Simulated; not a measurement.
```yaml
crystal:
  lattice:
    - [3.18308, 0.00000, 0.00000]
    - [0.00000, 3.18308, 0.00000]
    - [0.00000, 0.00000, 4.68950]
  atoms:
    - { symbol: Na, position: [0.00000, 0.00000, 0.00000] }
    - { symbol: Na, position: [0.50000, 0.50000, 0.50000] }
    - { symbol: F, position: [0.00000, 0.00000, 0.50000] }
    - { symbol: F, position: [0.50000, 0.50000, 0.00000] }
```

Space group I4/mmm; computed pressure about 3 GPa in this cell.

The calculation used an electronic-structure code, DFT PBEsol, scalar-relativistic, plane waves, PAW.

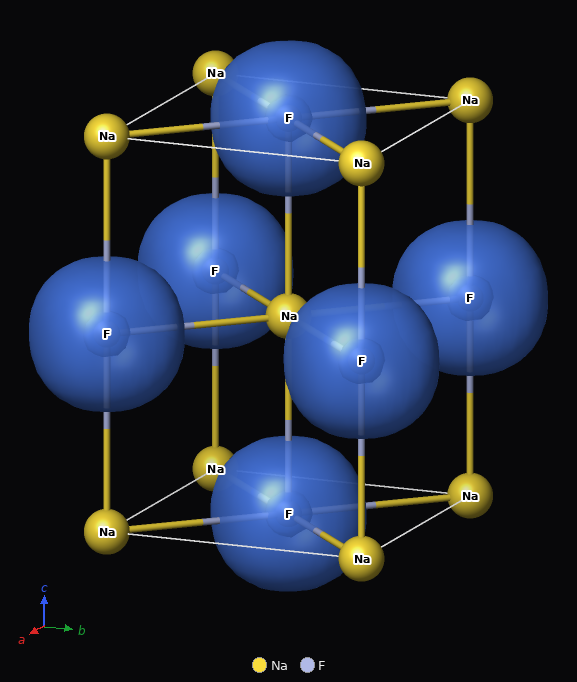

NaF. Isosurface of the ELF at 0.65 (blue), seen slightly off an axis. Only the valence region is drawn (cores and ρ < 0.01 e/Å³ removed). Sticks mark near contacts.

In a PAW calculation such maps are meaningful between the atoms, not at the nuclei.

Question: Where are the electrons localised?

Answer: At this value the surface marks out two regions wrapped around F (the valence shell of each), counted in one cell of 4 atoms. Regions shared between cells count once.

Values along some short contacts:
Na–F (2.25 Å): the ELF is about 0.05 at the midpoint: a closed-shell, largely ionic contact. Na–F (2.34 Å): the ELF is about 0.05 at the midpoint: a closed-shell, largely ionic contact.

Question: Does the calculation give a band gap?

Answer: It is gapped, with a Kohn–Sham gap of 6.4 eV on the k-point mesh, an upper bound to the gap of this method.

The PBEsol cell relaxation behind this (2 atoms in its input) took 27 s (wall time) on 2 threads (processor not recorded). Command: `dft run input.yaml --threads 2 --pin off --max-ram 6144MiB --backend cpu --events-out ev --progress --plain --runs-dir out`. The program was a development build.
